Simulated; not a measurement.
Single-point calculation, with input and output: WO$_{2}$

WO$_{2}$ (P4₂/mnm, 6 atoms in the cell), computed with DFT PBE, scalar-relativistic, plane waves, PAW, PAW set soft_1, no spin polarisation.

The structure derives from an entry of the Crystallography Open Database. Figures and captions count atoms from 1; the log counts them from 0 in places.

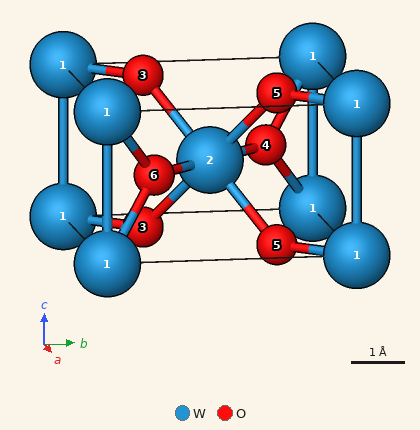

The structure as given in the input (ball-and-stick view of the cell of the calculation, seen slightly off an axis; atoms are numbered from 1 in the order of the input).

### Key numbers

| quantity | value |
| --- | --- |
| outcome | converged |
| space group (tolerance 0.01 Å) | P4₂/mnm (136) |
| electrons treated | 52 |
| free energy | −23041.5381 eV |
| Fermi energy | 14.492 eV |
| gap on the k-point mesh | none (metallic) |
| pressure | 10.08 GPa |
| largest force (length of the vector) | 3.415 eV/Å |
| hardware | 4 threads of Arm Neoverse N1, 98 GiB of memory available, shared host |
| wall time | 13 s (CPU time 47 s) |
| peak memory | 0.54 GiB |

Spin–orbit coupling is left out, which matters for W.

### Input file
```yaml
crystal:
  lattice:
    - [4.7981414346, 0.0, 0.0]
    - [0.0, 4.7981414346, 0.0]
    - [0.0, 0.0, 2.9287855317]
  atoms:
    - { symbol: W, position: [0.0, 0.0, 0.0] }
    - { symbol: W, position: [0.5, 0.5, 0.5] }
    - { symbol: O, position: [0.2720157869, 0.2720157869, 0.0] }
    - { symbol: O, position: [0.2279842131, 0.7720157869, 0.5] }
    - { symbol: O, position: [0.7279842131, 0.7279842131, 0.0] }
    - { symbol: O, position: [0.7720157869, 0.2279842131, 0.5] }
basis:
  ecutwfc: 520.0
kpoints:
  mp_grid: { grid: [8, 8, 14] }
hamiltonian:
  xc: pbe
  pseudopotentials: { kind: paw, paw: { folder: soft_1 } }
scf:
  occupations: { method: gaussian, width: 0.15 }
output:
  forces: true
  stress: true
  eigenvalues: true
  write_density: true
  write_potential: true
  elf: true
  volumetric_format: npy
```

Command:
```bash
dft run input.yaml --threads 4 --pin off --max-ram 8192MiB --backend cpu --events-out ev --progress --plain --runs-dir out
```

### Log
```
Engine: dft, aarch64-unknown-linux-gnu
Pseudopotentials: kind: paw
Pseudopotential: W, paw, valence charge 14, recommended cutoff 420 eV (normal), [file]
Pseudopotential: O, paw, valence charge 6, recommended cutoff 420 eV (normal), [file]
Functional definition: PBE
  parameter kappa = 0.804
  parameter beta = 0.06672455060314922
  exchange = pbe_x(kappa = kappa, mu = beta*pi^2/3)
  correlation = pbe_c(beta = beta)
Crystal: 6 atoms, lattice volume = 67.427 Å³
Basis set: ecut = 520 eV, 1819 PW (Γ), exchange–correlation on 72×72×48 points (8 copies of the dense FFT grid, shifted against one another)
Bands: 32, of which v1, the nominal top of the filled ones, is band 26 counted from 1 (25 counted from 0)
Symmetry: 16 space group operations
Space group: P42/mnm (ITA 136), of the structure as read, at distance tolerance 4.1e-5 Å
k-points: 120 of 896
Non-local potential: W, projectors of the file, l = 0: 3, l = 1: 2, l = 2: 2, l = 3: 1
Non-local potential: O, projectors of the file, l = 0: 2, l = 1: 2, l = 2: 1
PAW form: soft (Blöchl's): semilocal exchange-correlation on the pseudo side does not see the compensation charge
PAW one-centre angular grid: W, 590 points (default); XC on 64 Gauss nodes
PAW one-centre angular grid: O, 110 points (default); XC on 64 Gauss nodes
Initial density: superposition of atomic densities (chi_scale 0.1, normalization cell, long waves kept (reshape's long-wave potential 0.00 eV rms))
Initial wavefunctions: pseudopotential atomic-orbital guess
Functional: x = pbe(κ = 0.804, μ = 0.2195149727645171), c = pbe(β = 0.06672455060314922)
SCF iter   1: F=—  HF=-23042.429427 eV  |F-HF|=—  |Δ(HF+E_count)|=         —  Δρ=9.12e-2  dr2=4.69e0  ethr=3.10e-3  ⟨swp⟩=5.3  Hψ=15921  notcnv=0
preconditioner: auto → Kerker (q_TF=auto, 2.613 Å⁻¹)  [metal: Δε(μ)=0.004 eV  Ē_g=11.659 eV  σ=0.150 eV  W_gap=0.01  n_scr=18 (ndim 8)  ℏωp=27.1 eV  f_vac=0.000  D(μ)=3.11/eV (n_scr^D=30)]
SCF iter   2: F=—  HF=-23041.671568 eV  |F-HF|=—  |Δ(HF+E_count)|=   7.58e-1  Δρ=4.19e-2  dr2=9.72e-1  ethr=3.10e-3  ⟨swp⟩=2.2  Hψ=6797  notcnv=0  defer=119
SCF iter   3: F=—  HF=-23041.524428 eV  |F-HF|=—  |Δ(HF+E_count)|=   1.47e-1  Δρ=1.12e-2  dr2=6.84e-2  ethr=1.87e-3  ⟨swp⟩=2.0  Hψ=6052  notcnv=0  defer=119
SCF iter   4: F=—  HF=-23041.534947 eV  |F-HF|=—  |Δ(HF+E_count)|=   1.05e-2  Δρ=2.48e-3  dr2=7.28e-3  ethr=1.32e-4  ⟨swp⟩=2.0  Hψ=6582  notcnv=0  defer=119
SCF iter   5: F=—  HF=-23041.537979 eV  |F-HF|=—  |Δ(HF+E_count)|=   3.03e-3  Δρ=6.51e-4  dr2=3.72e-4  ethr=1.40e-5  ⟨swp⟩=2.1  Hψ=5547  notcnv=0  defer=119
SCF iter   6: F=—  HF=-23041.538155 eV  |F-HF|=—  |Δ(HF+E_count)|=   1.76e-4  Δρ=1.58e-4  dr2=1.61e-5  ethr=7.15e-7  ⟨swp⟩=2.0  Hψ=5466  notcnv=0  defer=119
SCF iter   7: F=—  HF=-23041.538119 eV  |F-HF|=—  |Δ(HF+E_count)|=   3.62e-5  Δρ=3.71e-5  dr2=9.22e-7  ethr=3.10e-8  ⟨swp⟩=2.0  Hψ=5567  notcnv=0  defer=119
SCF iter   8: F=-23041.538120 eV  HF=-23041.538120 eV  |F-HF|=2.02e-8  |Δ(HF+E_count)|=   8.86e-7  Δρ=6.75e-6  dr2=1.98e-8  ethr=1.92e-10  ⟨swp⟩=12.5  Hψ=28153  notcnv=0
SCF 1 converged in 8 iterations: F = -23041.538120 eV  dr2 = 1.98e-8
  greatest PAW one-centre occupation: 0.999 electrons in one spin orbital (limit 2), on the W atom at site 0 (counted from 0), in its partial waves of l = 0
SCF converged after 8 iterations
Free energy (F): -23041.538120 eV
Harris-Foulkes:  -23041.538120 eV  (|F-HF|=2.02e-8)
Internal energy: -23041.506135 eV  (E = F + TS)
E sigma→0 (E₀):  -23041.522128 eV
Entropy (-TS):   -0.031985 eV (-5.331 meV/atom)
Fermi energy:    14.492379 eV
--- Per-component energies (eV) ---
  E_band       = -353.080485
  E_kinetic    = 1517.946494
  E_local      = -2971.093449  (includes V_loc(G=0)·N_el)
  E_nonlocal   = 161.350262
  E_hartree    = 1130.167531
  E_xc         = -818.117566
  E_vxc        = -823.373895  (∫ρ·V_xc dr)
  E_paw        = -17807.317911  (= ΣΔE_a)
  E_vpaw       = -498.246230  (= ΣTr[D̂ρ^β])
  E_aug_tail   = 0.000874  (compensation charges beyond the density's cutoff)
  E_ewald      = -4254.442371
  E_smearing   = -0.031985  (= −TS)
  E_closure    = -0.000000  (closes the sum)
  Σ components = -23041.538120   (vs F -23041.538120, Δ=0.00e0)
--- Forces (eV/Å), atoms counted from 1 ---
  atom   1  W      0.00000000     0.00000000     0.00000000
  atom   2  W      0.00000000    -0.00000000     0.00000000
  atom   3  O      2.41449032     2.41449032     0.00000000
  atom   4  O     -2.41449032     2.41449032     0.00000000
  atom   5  O     -2.41449032    -2.41449032     0.00000000
  atom   6  O      2.41449032    -2.41449032     0.00000000
  max |Σ_I F_I| component: 8.88e-16 eV/Å
--- Stress (GPa, compression-positive) ---
       27.958671       0.000000       0.000000
        0.000000      27.958671       0.000000
        0.000000       0.000000     -25.667715
  P = ⅓ Tr σ = 10.0832 GPa (100.832 kbar)
--- Band table (eV; the first three rows and the last of 120) ---
  k-point 0: bands = ["-61.1287", "-61.1246", "-25.7857", "-25.7857", "-25.3317", "-25.3317", "-25.0682", "-25.0361", "-7.2866", "-6.2952", "-5.1620", "-5.1620", "4.5855", "4.7911", "5.6181", "7.8157", "7.8157", "8.7019", "8.7019", "9.3811", "10.3540", "10.3540", "10.3593", "10.9857", "11.7199", "12.3679", "14.0480", "14.8015", "14.8015", "17.0516", "17.5332", "18.0351"]
  k-point 1: bands = ["-61.1274", "-61.1234", "-25.7827", "-25.7827", "-25.3278", "-25.3278", "-25.0949", "-25.0638", "-7.2407", "-6.2720", "-5.1774", "-5.1774", "4.6800", "4.8528", "5.6774", "7.6357", "7.6357", "8.8484", "8.8484", "9.1452", "10.1149", "10.2647", "10.2647", "10.9205", "11.9325", "12.5544", "14.0826", "14.8000", "14.8000", "17.2853", "17.6406", "17.9793"]
  k-point 2: bands = ["-61.1236", "-61.1199", "-25.7742", "-25.7742", "-25.3168", "-25.3168", "-25.1689", "-25.1408", "-7.1097", "-6.2087", "-5.2210", "-5.2210", "4.9442", "5.0222", "5.8539", "7.3093", "7.3093", "8.5985", "9.0646", "9.0646", "9.5432", "10.0232", "10.0232", "10.7229", "12.4594", "13.0344", "14.1908", "14.8384", "14.8384", "17.8144", "17.9061", "17.9156"]
  k-point 119: bands = ["-61.1006", "-61.1006", "-25.7261", "-25.7261", "-25.5791", "-25.5791", "-25.2523", "-25.2523", "-5.9940", "-5.9940", "-5.5608", "-5.5608", "6.0363", "6.0363", "6.0926", "6.0926", "7.0124", "7.0124", "7.8141", "7.8141", "9.0717", "9.0717", "10.4420", "10.4420", "14.8057", "14.8057", "15.2805", "15.2805", "16.8766", "16.8766", "18.8330", "18.8330"]
```

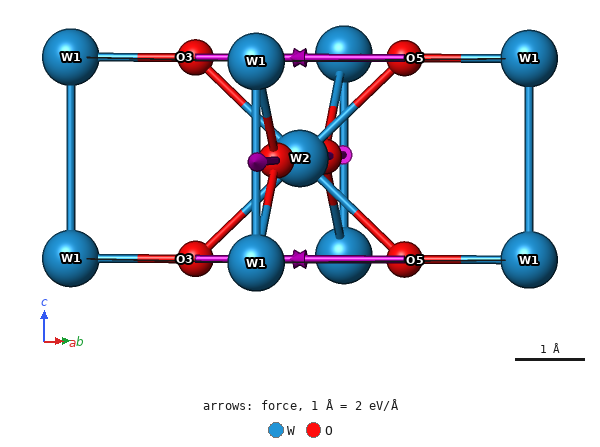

Forces on the atoms as pink arrows (ball-and-stick view of the cell of the calculation, seen at an oblique angle; atoms are numbered from 1 in the order of the input). The largest act on all 4 O atoms (3.41 eV/Å). The geometry is not a stationary point of this energy.

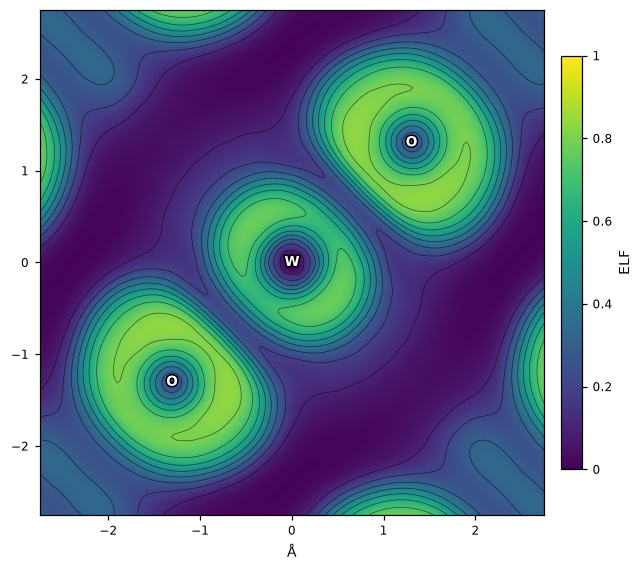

Electron localisation function on the (001) plane of the conventional cell. Atoms in the plane: W and O. W–O (1.85 Å): the ELF peaks at about 0.80 in the valence shell of O, 0.5 Å from its nucleus, and drops to about 0.25 between the two atoms; no shared pair; the contact is polar. The strong features right at W lie inside the PAW spheres (semicore, d or f shells) and say nothing about bonding. The fields are those of the smooth PAW valence density.

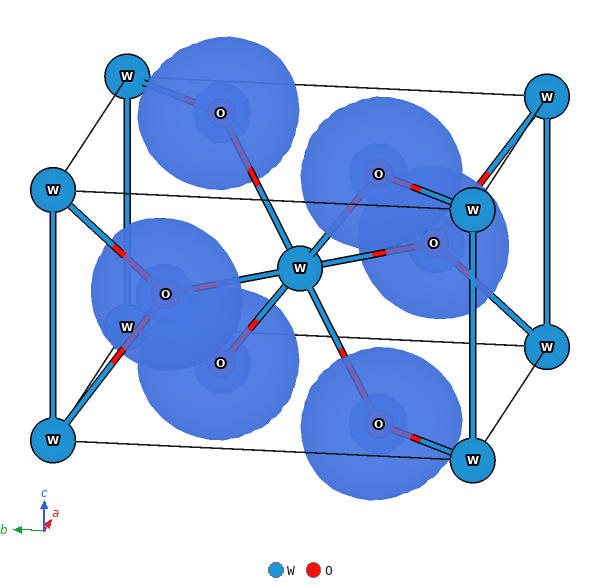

Isosurface of the electron localisation function at 0.65 (blue), seen at an oblique angle. Only the valence region is drawn (cores and ρ < 0.01 e/Å³ removed). Sticks mark near contacts. The outline is the cell set on symmetry axes. Along the contacts the grid gives the following. W–O (1.85 Å): the ELF peaks at about 0.80 in the valence shell of O, 0.5 Å from its nucleus, and drops to about 0.25 between the two atoms (a polar contact without a shared pair, in a metal). W–W (2.93 Å): the ELF is about 0.35 at the midpoint; no localised pair between them.
